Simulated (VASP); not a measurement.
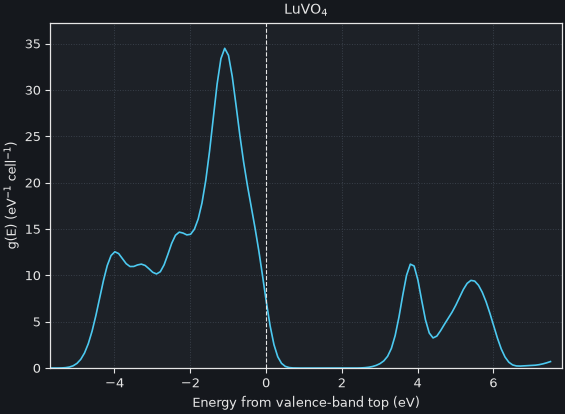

Describe the figure.

Density of states of LuVO4, space group I4_1/amd, 12 atoms in the primitive cell (a = 6.833 Å, c = 6.060 Å (tetragonal axes)). Method: LDA, VASP PAW PBE potentials, release 64 (Lu, V_sv, O), no spin polarisation, no spin-orbit coupling, 6×6×6 k mesh, 520 eV cutoff (VASP 6.6.1). Energies are counted from the top of the valence band. The DOS curve is built from the levels of the k mesh with Gaussians 0.55 eV wide, which also blur the band edges; ripples of that width can come from the mesh.

There is a gap; over the k points computed it is 2.90 eV (direct to within 0.02 eV). Within the window shown, the tallest peak of the filled states lies 1.1 eV under the valence-band top, at about 34 states per eV and cell.

The PAW data sets were made with another functional. Spin-orbit coupling is left out, which matters for Lu. LDA, GGA and most meta-GGA functionals understate gaps. Semilocal functionals put the filled 4f levels of Lu too high. The cell is at 8 GPa in this functional. The cell was derived from a database entry in an earlier step, so it needn't be the measured one.

The LDA band structure behind this (12 atoms in its input) took 4.9 min of wall time on 4 MPI ranks of Intel Xeon 6975P-C (Granite Rapids). The command was `mpirun -np 4 vasp_std > vasp.out`. The host was shared with other jobs, which can slow a run.
